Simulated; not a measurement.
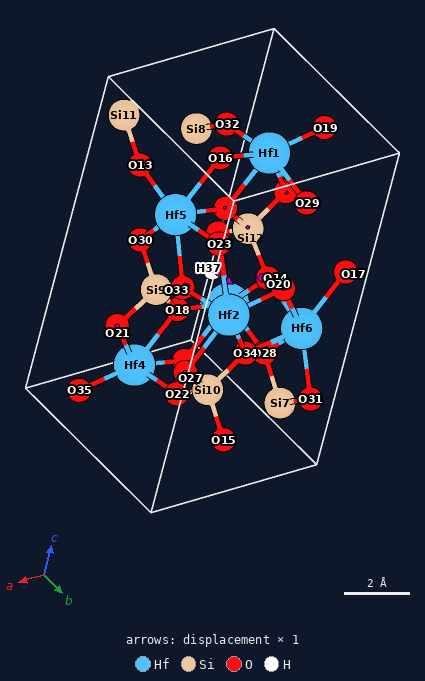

This is a relaxation of a defect cell of composition Hf6Si6HO24 (cell charge +1). The starting structure is drawn; purple arrows show the displacements, at their true length.

Style: ball-and-stick. Shown: the cell of the calculation (origin shifted), from a free direction.

Atoms near the defect were shaken at random by about 0.05 Å in each direction, so part of the fall in energy undoes that.

Computed with DFT PBE, scalar-relativistic, plane waves, PAW. Set-up: plane-wave cutoff 420 eV; k-point mesh 2 × 2 × 2; occupations gaussian; smearing width 0.02 eV; no spin polarisation; atoms relaxed in a fixed cell; force threshold 0.03 eV/Å; at most 40 steps.

What happened in the run?

Answer. The H atom moves most: 0.82 Å along [−1 3 0]. Largest moves by element: H 0.82 Å, O 0.52 Å, Si 0.13 Å, Hf 0.11 Å. The cell doesn't change. Some distances before and after: H–O 1.947 → 1.013 Å, H–Si 1.866 → 2.497 Å, Hf–O 2.300 → 2.521 Å, Hf–O 2.142 → 2.282 Å. New bonds form, among them: H–O (1.95 → 1.01 Å). Bond angles that change, for instance: O–Si–O 124.3° → 105.3°, O–Si–O 121.9° → 110.5°, Hf–O–Si 99.9° → 107.5°. The energy falls by 3.688 eV per cell of the calculation in 9 geometry steps. Largest force component: 3 eV/Å at the start, 0.012 eV/Å at the end.

Limits of the set-up: the periodic images lie only 6.6 Å apart, so the values are limited by the cell's size; the cell is charged, on a uniform background, and energies carry no finite-size correction.

The PBE relaxation behind this (37 atoms in its input) took 94 s of wall time on 8 threads of Arm Neoverse V1, with a peak memory of 2.8 GiB. The command was `dft run input.yaml --threads 8 --pin off --max-ram 16384MiB --backend cpu --events-out ev --progress --plain --runs-dir out`. The host was shared with other jobs. The program was a development build.
